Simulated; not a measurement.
## Geometry relaxation of HfN (part 2 of 2)

Continued. System: HfN (P1, 4 atoms in the cell). Method: DFT PBEsol, scalar-relativistic, plane waves, PAW, no spin polarisation; cutoff 420 eV, 10×10×8 k-mesh, Gaussian smearing of 0.15 eV. The structure derives from a Materials Project entry. It belongs to a series of runs on one base structure; here: all atoms moved at random, sigma 0.25 A a component, cell strained at random, sigma 0.1; relaxed back.

Geometry of the input (Å; fractional positions):
```
0.3712  -2.5538  -2.7708
0.2905  2.0030  -2.2199
4.8792  -0.0807  -0.6618
Hf 0.4873  0.4921  0.4642
Hf 0.1053  0.0380  0.0832
N  -0.0955  0.4460  0.2692
N  0.5029  0.0239  0.6835
```

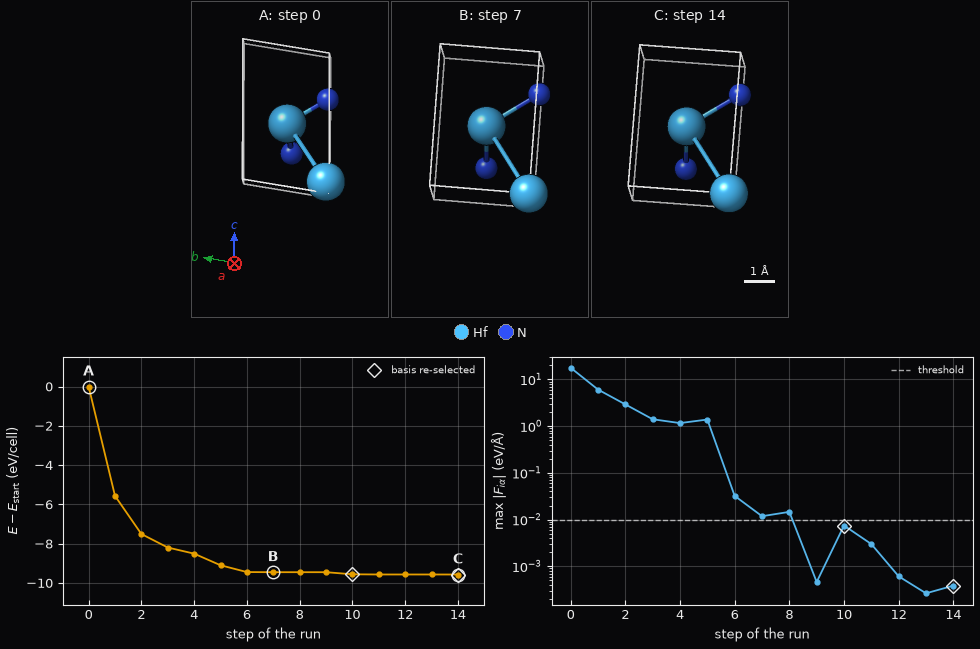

Figure 1. Frames of the relaxation (ball-and-stick view of the cell of the calculation, seen at an oblique angle) above the curves, on which the letters mark them (the first geometry is step 0 here and step 1 in the log).

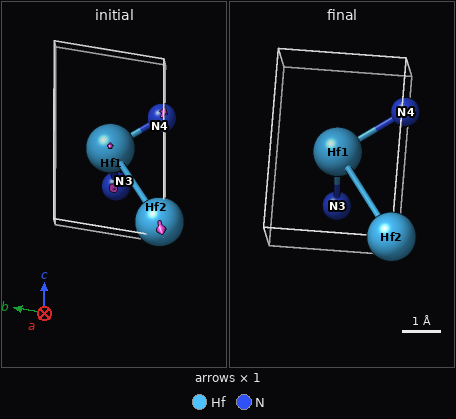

Figure 2. Before (left) and after (right) the relaxation, at one scale (ball-and-stick view of the cell of the calculation, seen at an oblique angle). The pink arrows give the displacements (without the part carried along by the change of the cell), at true length. After 12 geometry steps the energy has fallen by 9.564 eV per cell of the calculation. The largest force component goes from 18 to 0.00038 eV/Å. The pressure goes from 89.22 to 0.02 GPa. The atom that moves furthest relative to the cell is Hf2 (0.56 Å). By element the largest moves are Hf 0.56 Å, N 0.39 Å. The volume changes by +7.2 %, with a 3.786 → 3.445 Å (−9.0 %), b 3.004 → 3.444 Å (+14.6 %), c 4.925 → 4.858 Å (−1.3 %), α 79.4° → 90.0°, β 78.1° → 90.0°, γ 84.2° → 90.0°. Distances before and after: Hf2–N4 3.314 → 2.108 Å, Hf1–Hf2 2.795 → 3.440 Å, Hf1–N3 2.607 → 2.108 Å, Hf1–N4 1.612 → 2.107 Å. New near contacts form: Hf2–N4 (3.31 → 2.11 Å). Among the angles that change: Hf1–N3–Hf2 73.5° → 109.4°, Hf1–N3–Hf2 130.3° → 109.4°, Hf1–N3–Hf2 91.8° → 109.4°. The space group (tolerance 0.01 Å) goes from P1 (No. 1) to I-4m2 (No. 119). The energy change given includes the shifts at the re-selections in mid-walk, which come without any move. A last SCF at the same geometry on a re-selected plane-wave basis shifts the energy by −1.2 meV per cell of the calculation. (Atoms are counted from 1 in the order of the input.)

```
basis re-selected at this cell: Δ(F+E_penalty+E_count) = -1.218e-3 eV, ΔP = +0.011 GPa vs the last step (what re-selecting the basis moved, of the pressure what is left beyond the Pulay correction that the steps carried, after the strain that the cell walked since its last selection, with what the two solves' SCF thresholds leave and, on support functions, any second-order correction that the steps lacked; it is no measure of the basis error at this ecutwfc). This SCF's stress stands 9.01e-2 GPa from its target on what of the cell is left free (relax.cell.stress_tol is 1.00e-1 GPa) and its largest allowed force component is 3.85e-4 eV/Å (relax.f_tol is 1.00e-2 eV/Å): within both
SCF converged after 6 iterations
Free energy (F): -31959.151088 eV
Harris-Foulkes:  -31959.151088 eV  (|F-HF|=7.28e-12)
Internal energy: -31959.137832 eV  (E = F + TS)
E sigma→0 (E₀):  -31959.144460 eV
Entropy (-TS):   -0.013256 eV (-3.314 meV/atom)
Fermi energy:    18.194256 eV
--- Per-component energies (eV) ---
  E_band       = 36.178292
  E_kinetic    = 1109.400622
  E_local      = -11168.119862  (includes V_loc(G=0)·N_el)
  E_nonlocal   = -2383.887234
  E_hartree    = 5182.081351
  E_xc         = -714.924492
  E_vxc        = -684.671673  (∫ρ·V_xc dr)
  E_paw        = -13860.327304  (= ΣΔE_a)
  E_vpaw       = 2799.293804  (= ΣTr[D̂ρ^β])
  E_aug_tail   = 0.000182  (compensation charges beyond the density's cutoff)
  E_ewald      = -10125.919475
  E_core_change = 2.558381  (= ΣΔE_core)
  E_smearing   = -0.013256  (= −TS)
  E_closure    = -0.000000  (closes the sum)
  Σ components = -31959.151088   (vs F -31959.151088, Δ=0.00e0)
--- Forces (eV/Å), atoms counted from 1 ---
  atom   1  Hf     0.00012858     0.00037875    -0.00006673
  atom   2  Hf     0.00012734     0.00034192    -0.00003973
  atom   3  N     -0.00013228    -0.00033508     0.00003586
  atom   4  N     -0.00012409    -0.00038530     0.00007039
  max |Σ_I F_I| component: 4.51e-7 eV/Å
--- Stress (GPa, compression-positive) ---
        0.003880      -0.018906       0.039189
       -0.018906       0.032911      -0.042394
        0.039189      -0.042394       0.023171
  P = ⅓ Tr σ = 0.0200 GPa (0.200 kbar)
--- Band table (eV; the first three rows and the last of 404) ---
  k-point 0: bands = ["-44.1920", "-44.1599", "-13.2989", "-12.9533", "-12.9527", "-12.7748", "-12.7735", "-12.7732", "1.8265", "3.4075", "5.8607", "5.8612", "5.8612", "5.8902", "5.8904", "5.8904", "5.8953", "5.9062", "5.9063", "5.9374", "5.9375", "5.9378", "5.9835", "6.0102", "11.1404", "12.6189", "12.6218", "12.6285", "14.5641", "14.5654", "17.0491", "17.5852", "20.4130", "20.4280", "20.4636", "22.3171", "22.9806", "22.9824"]
  k-point 1: bands = ["-44.1908", "-44.1612", "-13.2806", "-12.9465", "-12.9460", "-12.7967", "-12.7805", "-12.7801", "1.8929", "3.3551", "5.8611", "5.8625", "5.8625", "5.8870", "5.8902", "5.8902", "5.8969", "5.9064", "5.9065", "5.9359", "5.9359", "5.9361", "5.9918", "6.0132", "11.1459", "12.4766", "12.6747", "12.6778", "14.4610", "14.4625", "17.0418", "17.8761", "20.2120", "20.4862", "20.6637", "22.2254", "23.1547", "23.1566"]
  k-point 2: bands = ["-44.1873", "-44.1646", "-13.2281", "-12.9273", "-12.9267", "-12.8581", "-12.8002", "-12.7998", "2.0798", "3.2019", "5.8623", "5.8664", "5.8664", "5.8804", "5.8885", "5.8885", "5.9014", "5.9081", "5.9082", "5.9314", "5.9316", "5.9316", "6.0099", "6.0208", "11.1741", "12.1253", "12.8385", "12.8413", "14.1863", "14.1880", "17.1202", "18.6058", "19.6129", "20.6561", "21.2064", "21.9764", "23.6173", "23.6192"]
  k-point 403: bands = ["-44.1602", "-44.1602", "-13.1974", "-13.1974", "-13.0548", "-13.0548", "-12.9581", "-12.9581", "3.4312", "3.4312", "5.8632", "5.8632", "5.8847", "5.8847", "5.8998", "5.8998", "5.9016", "5.9016", "5.9029", "5.9029", "5.9173", "5.9173", "5.9888", "5.9888", "12.4157", "12.4157", "13.0535", "13.0535", "14.6182", "14.6182", "16.8646", "16.8646", "19.5858", "19.5858", "21.8598", "21.8598", "23.4004", "23.4004"]
--- Relaxed structure (13 steps of the walk, 13 accepted, 2 SCFs on fresh bases) ---
  F+E_penalty+E_count = -31959.15108791 eV   max|allowed force component| = 3.854e-4 eV/Å   (the final SCF, on the basis selected at the relaxed cell)
  cell:  # Å, volume = 57.6434 Å³
    - [-0.0002653195023617494, -2.4361889534256655, -2.436348021234779]
    - [0.0002600592914424049, 2.435101996341106, -2.4352518719790086]
    - [4.85807313403746, 0.00039292147030091373, -0.001849472958374454]
  atoms:
    - { symbol: Hf, position: [0.4999860859987831, 0.5000458290371398, 0.49995855729193317] }
    - { symbol: Hf, position: [-1.4342027607081188e-5, 4.587435791662127e-5, -4.1430109014199247e-5] }
    - { symbol: N, position: [1.4411830693811245e-5, 0.49995347249327626, 0.25004147981151126] }
    - { symbol: N, position: [0.50001384429813, -4.5175888332860126e-5, 0.7500413931055698] }
```

### Trajectory as extended XYZ (Å, eV, eV/Å), 15 frames, from step=1 to step=15
```
4
Lattice="0.3712 -2.5538 -2.7708 0.2905 2.0030 -2.2199 4.8792 -0.0807 -0.6618" Properties=species:S:1:pos:R:3:forces:R:3 step=1 energy=-31949.58571 pressure_GPa=89.22
Hf    2.5886   -0.2963   -2.7496   -1.6695  17.8005  -0.2655
Hf    0.4560   -0.1995   -0.4313   -9.5639  -7.5042   1.9443
N     1.4076    1.1156   -0.9036    0.6516  -1.5434 -10.6273
N     3.5285   -1.2917   -1.8988   10.5819  -8.7527   8.9484
4
Lattice="0.3559 -2.6022 -2.8029 0.2822 2.1113 -2.3100 5.0166 -0.0680 -0.6371" Properties=species:S:1:pos:R:3:forces:R:3 step=2 energy=-31955.14997 pressure_GPa=33.86
Hf    2.6863   -0.1973   -2.7884   -0.9746   6.0809  -0.7246
Hf    0.3423   -0.2152   -0.4273   -3.8225  -2.1212   1.5865
N     1.4459    1.1444   -1.0183    0.7166  -0.6568  -5.1168
N     3.6885   -1.3248   -1.8345    4.0802  -3.3030   4.2548
4
Lattice="0.3335 -2.5813 -2.7547 0.2473 2.2063 -2.3764 5.1371 -0.0728 -0.5651" Properties=species:S:1:pos:R:3:forces:R:3 step=3 energy=-31957.09100 pressure_GPa=9.49
Hf    2.7419   -0.1603   -2.7825   -0.7590   2.4285  -0.0717
Hf    0.2348   -0.1450   -0.3643   -0.0756  -0.5855   1.2926
N     1.5103    1.1231   -1.1759   -0.2198  -0.7019  -2.9276
N     3.7995   -1.3019   -1.6562    1.0543  -1.1409   1.7069
4
Lattice="0.2397 -2.5000 -2.6626 0.1972 2.3045 -2.4487 5.1560 -0.0192 -0.4223" Properties=species:S:1:pos:R:3:forces:R:3 step=4 energy=-31957.77696 pressure_GPa=0.28
Hf    2.6732   -0.0622   -2.7293    0.3082   0.7331   0.3060
Hf    0.2166   -0.1298   -0.3062    0.7083   0.1233   0.7703
N     1.5149    1.1268   -1.2933   -0.8976  -0.3266  -1.4073
N     3.7662   -1.1592   -1.4159   -0.1187  -0.5299   0.3311
4
Lattice="0.1533 -2.4706 -2.5401 0.1374 2.3569 -2.4191 5.0910 0.0026 -0.2688" Properties=species:S:1:pos:R:3:forces:R:3 step=5 energy=-31958.08995 pressure_GPa=0.17
Hf    2.6016   -0.0301   -2.5824    0.4985   0.4799   0.1939
Hf    0.1669   -0.0902   -0.2237   -0.0755   0.5668   1.1642
N     1.4265    1.1724   -1.2586   -0.6716  -0.3039  -0.9329
N     3.7320   -1.1619   -1.2977    0.2486  -0.7427  -0.4251
4
Lattice="0.0463 -2.4282 -2.4655 0.0877 2.3841 -2.4105 4.9581 0.0542 -0.1268" Properties=species:S:1:pos:R:3:forces:R:3 step=6 energy=-31958.67947 pressure_GPa=0.40
Hf    2.4996    0.0029   -2.4959    0.5762   0.2492   0.1024
Hf    0.0739   -0.0211   -0.1152   -0.7547   0.7516   1.3876
N     1.3290    1.1998   -1.2355   -0.5441  -0.1257  -0.4438
N     3.6686   -1.1444   -1.2197    0.7227  -0.8751  -1.0462
4
Lattice="0.0039 -2.4637 -2.4539 0.0177 2.4269 -2.4200 4.8064 0.0122 -0.0321" Properties=species:S:1:pos:R:3:forces:R:3 step=7 energy=-31959.02670 pressure_GPa=-0.16
Hf    2.4069   -0.0082   -2.4545    0.0215  -0.0005  -0.0025
Hf   -0.0062    0.0053   -0.0037    0.0038  -0.0159   0.0321
N     1.2174    1.2120   -1.2158   -0.0173   0.0167  -0.0162
N     3.6132   -1.2275   -1.2480   -0.0079  -0.0003  -0.0135
4
Lattice="0.0100 -2.4405 -2.4508 0.0270 2.3974 -2.4065 4.8725 0.0168 -0.0367" Properties=species:S:1:pos:R:3:forces:R:3 step=8 energy=-31959.03325 pressure_GPa=0.15
Hf    2.4473   -0.0070   -2.4497   -0.0118   0.0043  -0.0017
Hf   -0.0075    0.0061   -0.0027   -0.0106   0.0066  -0.0043
N     1.2390    1.1968   -1.2098    0.0116  -0.0066   0.0040
N     3.6669   -1.2139   -1.2502    0.0108  -0.0042   0.0019
4
Lattice="0.0091 -2.4440 -2.4493 0.0248 2.4057 -2.4106 4.8613 0.0158 -0.0353" Properties=species:S:1:pos:R:3:forces:R:3 step=9 energy=-31959.03330 pressure_GPa=-0.05
Hf    2.4413   -0.0057   -2.4502   -0.0147   0.0092  -0.0018
Hf   -0.0063    0.0056   -0.0025   -0.0145   0.0081  -0.0017
N     1.2341    1.2012   -1.2116    0.0141  -0.0083   0.0012
N     3.6568   -1.2157   -1.2487    0.0145  -0.0087   0.0022
4
Lattice="0.0099 -2.4449 -2.4504 0.0260 2.4041 -2.4093 4.8615 0.0160 -0.0373" Properties=species:S:1:pos:R:3:forces:R:3 step=10 energy=-31959.03342 pressure_GPa=0.00
Hf    2.4414   -0.0062   -2.4511    0.0001  -0.0002  -0.0001
Hf   -0.0073    0.0062   -0.0026    0.0001  -0.0005   0.0000
N     1.2357    1.1998   -1.2113    0.0001   0.0004  -0.0001
N     3.6584   -1.2167   -1.2505    0.0000   0.0002   0.0002
4
Lattice="0.0099 -2.4449 -2.4504 0.0260 2.4041 -2.4093 4.8615 0.0160 -0.0373" Properties=species:S:1:pos:R:3:forces:R:3 step=11 energy=-31959.13947 pressure_GPa=1.33
Hf    2.4414   -0.0062   -2.4511   -0.0058   0.0075  -0.0069
Hf   -0.0073    0.0062   -0.0026   -0.0057   0.0072  -0.0067
N     1.2357    1.1998   -1.2113    0.0058  -0.0072   0.0066
N     3.6584   -1.2167   -1.2505    0.0057  -0.0075   0.0069
4
Lattice="0.0005 -2.4375 -2.4378 0.0044 2.4301 -2.4304 4.8573 0.0036 -0.0068" Properties=species:S:1:pos:R:3:forces:R:3 step=12 energy=-31959.14978 pressure_GPa=0.34
Hf    2.4297   -0.0009   -2.4382    0.0027   0.0013   0.0000
Hf   -0.0015    0.0010   -0.0006    0.0029   0.0010  -0.0002
N     1.2180    1.2150   -1.2162   -0.0029  -0.0008  -0.0002
N     3.6447   -1.2170   -1.2234   -0.0031  -0.0011   0.0003
4
Lattice="-0.0004 -2.4370 -2.4371 -0.0003 2.4367 -2.4368 4.8608 -0.0001 -0.0011" Properties=species:S:1:pos:R:3:forces:R:3 step=13 energy=-31959.14955 pressure_GPa=-0.30
Hf    2.4300   -0.0002   -2.4375    0.0004   0.0003  -0.0002
Hf   -0.0001    0.0000    0.0000    0.0004   0.0003  -0.0002
N     1.2151    1.2183   -1.2187   -0.0008  -0.0001   0.0001
N     3.6455   -1.2186   -1.2194   -0.0006  -0.0001   0.0000
4
Lattice="-0.0003 -2.4362 -2.4363 0.0003 2.4351 -2.4353 4.8581 0.0004 -0.0018" Properties=species:S:1:pos:R:3:forces:R:3 step=14 energy=-31959.14987 pressure_GPa=0.01
Hf    2.4288   -0.0002   -2.4368    0.0002   0.0002   0.0001
Hf   -0.0002    0.0001   -0.0001    0.0002   0.0002   0.0001
N     1.2148    1.2175   -1.2180   -0.0002  -0.0002  -0.0001
N     3.6436   -1.2179   -1.2195   -0.0002  -0.0003   0.0000
4
Lattice="-0.0003 -2.4362 -2.4363 0.0003 2.4351 -2.4353 4.8581 0.0004 -0.0018" Properties=species:S:1:pos:R:3:forces:R:3 step=15 energy=-31959.15109 pressure_GPa=0.02
Hf    2.4288   -0.0002   -2.4368    0.0001   0.0004  -0.0001
Hf   -0.0002    0.0001   -0.0001    0.0001   0.0003   0.0000
N     1.2148    1.2175   -1.2180   -0.0001  -0.0003   0.0000
N     3.6436   -1.2179   -1.2195   -0.0001  -0.0004   0.0001
```

### Key numbers

```tsv
quantity	value
outcome	converged
space group (tolerance 0.01 Å)	P1 (1) → I-4m2 (119)
electrons treated	62
free energy	−31959.1511 eV
Fermi energy	18.194 eV
gap on the k-point mesh	none (metallic)
pressure	0.02 GPa
final volume	57.64 Å³
largest force (length of the vector) at the end	under 0.001 eV/Å
final cell	a = 3.445 Å, b = 3.444 Å, c = 4.858 Å, α = 89.98°, β = 89.99°, γ = 90.00°
hardware	1 thread of Oxide Virtual Turin-like (Zen 5), 32 GiB of memory available, shared host
wall time	18 min
peak memory	0.99 GiB
```

Spin–orbit coupling is left out, which matters for Hf.
